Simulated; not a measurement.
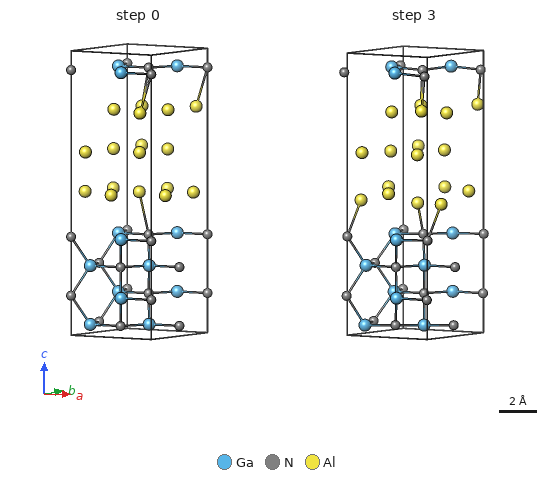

The structure of an interface cell of composition Al6Ga5N5 before (left) and after (right) a relaxation, at one scale.

The picture is a ball-and-stick view of the cell of the calculation (origin shifted), seen from a free direction.

Case: film shifted by (0.5, 0.5) in the plane.

The calculation used an electronic-structure code, DFT PBE, scalar-relativistic, plane waves, PAW.

Input
```yaml
crystal:
  lattice:
    - [5.2430304069, 0.0, 0.0]
    - [0.0, 5.5744824025, 0.0]
    - [0.0, 0.0, 15.5731657248]
  atoms:
    - { symbol: Ga, position: [-0.000868314, -0.1666666667, 0.0321065099] }
    - { symbol: Ga, position: [0.499131686, 0.1666666667, 0.0321065099] }
    - { symbol: "N", position: [0.375868314, -0.1666666667, 0.0321065099] }
    - { symbol: "N", position: [0.875868314, 0.1666666667, 0.0321065099] }
    - { symbol: Ga, position: [-0.000868314, -0.6666666667, 0.1354390299] }
    - { symbol: Ga, position: [0.499131686, -0.3333333333, 0.1354390299] }
    - { symbol: "N", position: [0.375868314, -0.6666666667, 0.1354390299] }
    - { symbol: "N", position: [0.875868314, -0.3333333333, 0.1354390299] }
    - { symbol: Ga, position: [-0.000868314, -1.1666666667, 0.2387715498] }
    - { symbol: Ga, position: [0.499131686, -0.8333333333, 0.2387715498] }
    - { symbol: "N", position: [0.375868314, -1.1666666667, 0.2387715498] }
    - { symbol: "N", position: [0.875868314, -0.8333333333, 0.2387715498] }
    - { symbol: Ga, position: [-0.000868314, -1.6666666667, 0.3421040698] }
    - { symbol: Ga, position: [0.499131686, -1.3333333333, 0.3421040698] }
    - { symbol: "N", position: [0.375868314, -1.6666666667, 0.3421040698] }
    - { symbol: "N", position: [0.875868314, -1.3333333333, 0.3421040698] }
    - { symbol: Ga, position: [-0.000868314, -2.1666666667, 0.4454365897] }
    - { symbol: Ga, position: [0.499131686, -1.8333333333, 0.4454365897] }
    - { symbol: "N", position: [0.375868314, -2.1666666667, 0.4454365897] }
    - { symbol: "N", position: [0.875868314, -1.8333333333, 0.4454365897] }
    - { symbol: Al, position: [1.375868314, -1.3333333333, 0.5995478374] }
    - { symbol: Al, position: [1.875868314, -1.0833333333, 0.5995478374] }
    - { symbol: Al, position: [1.375868314, -1.8333333333, 0.5995478374] }
    - { symbol: Al, position: [1.875868314, -1.5833333333, 0.5995478374] }
    - { symbol: Al, position: [1.0551810179, -1.3333333333, 0.7464771122] }
    - { symbol: Al, position: [1.5551810179, -1.0833333333, 0.7464771122] }
    - { symbol: Al, position: [1.0551810179, -1.8333333333, 0.7464771122] }
    - { symbol: Al, position: [1.5551810179, -1.5833333333, 0.7464771122] }
    - { symbol: Al, position: [0.7344937217, -1.3333333333, 0.893406387] }
    - { symbol: Al, position: [1.2344937217, -1.0833333333, 0.893406387] }
    - { symbol: Al, position: [0.7344937217, -1.8333333333, 0.893406387] }
    - { symbol: Al, position: [1.2344937217, -1.5833333333, 0.893406387] }
basis:
  ecutwfc: 420
kpoints:
  mp_grid: { grid: [7, 6, 2] }
hamiltonian:
  xc: pbe
scf:
  occupations: { method: gaussian, width: 0.1 }
output:
  forces: true
  stress: true
  eigenvalues: true
  populations: true
  write_density: true
  write_potential: true
  elf: true
  volumetric_format: npy
relax:
  adjacent_minimum: "off"
  f_tol: 0.02
  max_steps: 70
  cell: { fix: [a, b, gamma, alpha, beta], stress_tol: 0.15 }
```

Command:
```bash
dft run input.yaml --threads 4 --pin off --max-ram 10240MiB --backend cpu --events-out ev --progress --plain --runs-dir out
```

### Describe what moved and what it gained.

The run was cut off at its time limit before the relaxation converged, so the last structure is only a point on the way. Over 3 geometry steps the energy falls by 2.519 eV per cell of the calculation. The largest force component goes from 1.4 to 1.2 eV/Å. The pressure goes from −0.86 to 0.41 GPa. Al21 moves most relative to the cell: 0.58 Å along [1 2 −3]. By element the largest moves are Al 0.58 Å, N 0.20 Å, Ga 0.19 Å. The drawn cell changes as follows: a unchanged at 5.243 Å, b unchanged at 5.574 Å, c 15.573 → 15.451 Å (−0.8 %); the volume changes by −0.8 %. Some distances before and after: N19–Al21 2.574 → 1.868 Å, N20–Al24 2.775 → 2.276 Å, N4–Al31 2.284 → 1.929 Å, N3–Al30 2.330 → 1.993 Å. New near contacts form: N20–Al24 (2.78 → 2.28 Å). Bond angles that change, for instance: Ga2–N4–Al31 71.1° → 85.4°, Ga6–N3–Al30 163.1° → 152.6°, Ga5–N4–Al31 151.7° → 144.8°. The run took 14 min on 4 threads of AMD EPYC 7R43 64-Core Processor (Zen 3), with other jobs on the host, peak memory 3 GiB.
